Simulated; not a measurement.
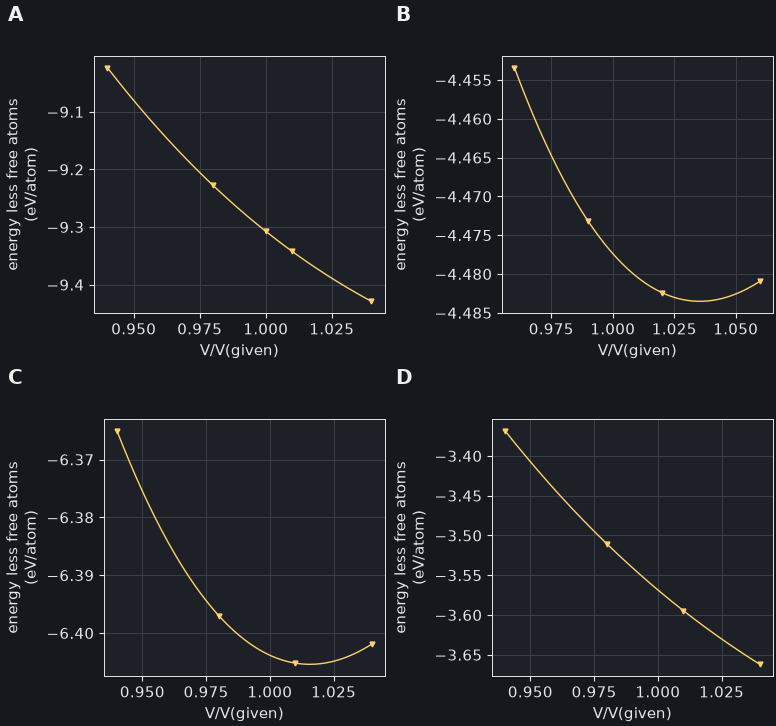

Each panel shows the energy less free atoms against V/V(given) for one of these solids: Sb, I4/mmm (No. 139), 22.5 Å³/atom; TaN, P6_3/mmc (No. 194), 9.9 Å³/atom; TiSi₂, Fddd (No. 70), 14.0 Å³/atom; ZnO, P6_3mc (No. 186), 11.9 Å³/atom.

Calculation: periodic Kohn-Sham DFT of a crystal at fixed atoms, scaled to the stated factor times the given cell; pressure positive in compression, energy less spherical unpolarised free atoms. Level: PBE.

> Match the panels to the solids.

A is TaN (energy less free atoms from −9.4289 eV/atom to −9.0233 eV/atom); B is ZnO (energy less free atoms from −4.4824 eV/atom to −4.4534 eV/atom); C is TiSi₂ (energy less free atoms from −6.4052 eV/atom to −6.3650 eV/atom); D is Sb (energy less free atoms from −3.6620 eV/atom to −3.3681 eV/atom).

For Sb, limits of the calculation: no spin-orbit coupling on heavy atoms; the volumes run don't bracket the minimum of the energy, so any equilibrium value is extrapolated; the atomic fractions, and in a volume scan the shape, are frozen while scaling, which makes layered, chain and framework solids too stiff.

For TaN, limits of the calculation: cell far from its zero-pressure volume; no spin-orbit coupling on heavy atoms; the volumes run don't bracket the minimum of the energy, so any equilibrium value is extrapolated; the atomic fractions, and in a volume scan the shape, are frozen while scaling, which makes layered, chain and framework solids too stiff.

For TiSi₂, limits of the calculation: the atomic fractions, and in a volume scan the shape, are frozen while scaling, which makes layered, chain and framework solids too stiff.

For ZnO, limits of the calculation: the atomic fractions, and in a volume scan the shape, are frozen while scaling, which makes layered, chain and framework solids too stiff.

Timing: 17 timed runs behind this took 24 to 93 s of wall time each (median 49 s), on 1 to 2 threads of various Arm Neoverse and Intel Xeon processors. Launch command of the longest: `dft run input.yaml --threads 1 --pin off --max-ram 4096MiB --backend cpu --events-out ev --progress --plain --runs-dir out`. The hosts were shared, so the times are rough. The program was a development build.
